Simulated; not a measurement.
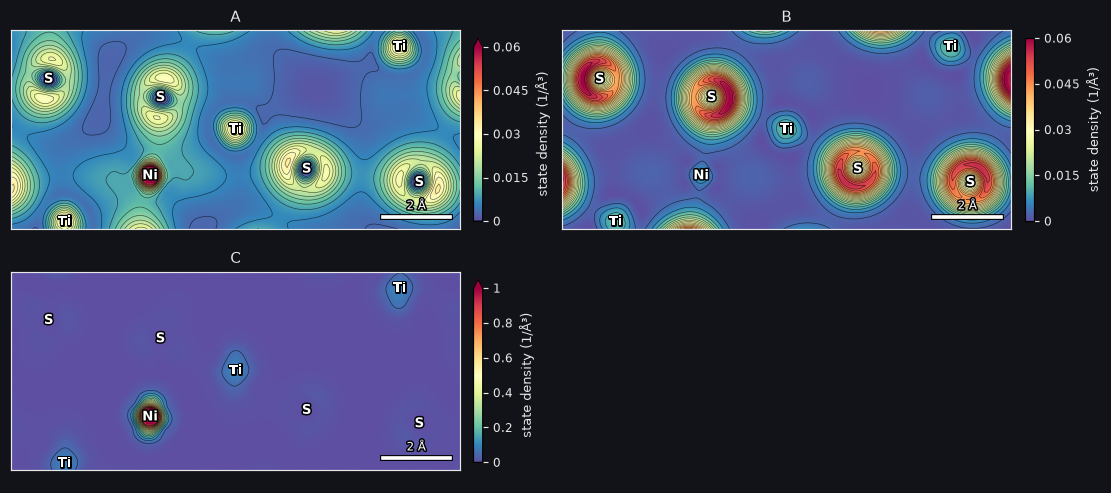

Ti₂NiS₄: densities of the states in three energy windows, on the (010) plane of the conventional cell.

Space group C2/m; spin-polarised. Net moment 0.1 μB in the 7-atom cell of the calculation; other magnetic orders weren't tried. The cell comes from a database of computed structures, not from a measurement.

Method: DFT PBE, scalar-relativistic, plane waves, PAW.

In a PAW calculation such maps are meaningful between the atoms, not at the nuclei.

**Match the panels to the energy ranges (zero at the Fermi level): −14.9 to −12.7 eV, −7.1 to −4.7 eV and −1.2 to 0.0 eV.**

Panel A: −7.1 to −4.7 eV, the lower third of the occupied valence band, mainly S 3p (75 %) and Ti 3d (10 %).
Panel B: −14.9 to −12.7 eV, a separate group of bands (semicore or deep states), mainly S 3s (80 %).
Panel C: −1.2 to 0.0 eV, the filled states just under the Fermi level, mainly Ni 3d (50 %), Ti 3d (25 %) and S 3p (20 %).
The characters are Löwdin shares on a minimal set of atomic orbitals.

The run took 62 s on 2 threads of Arm Neoverse N1, with other jobs on the host, peak memory 0.9 GiB.
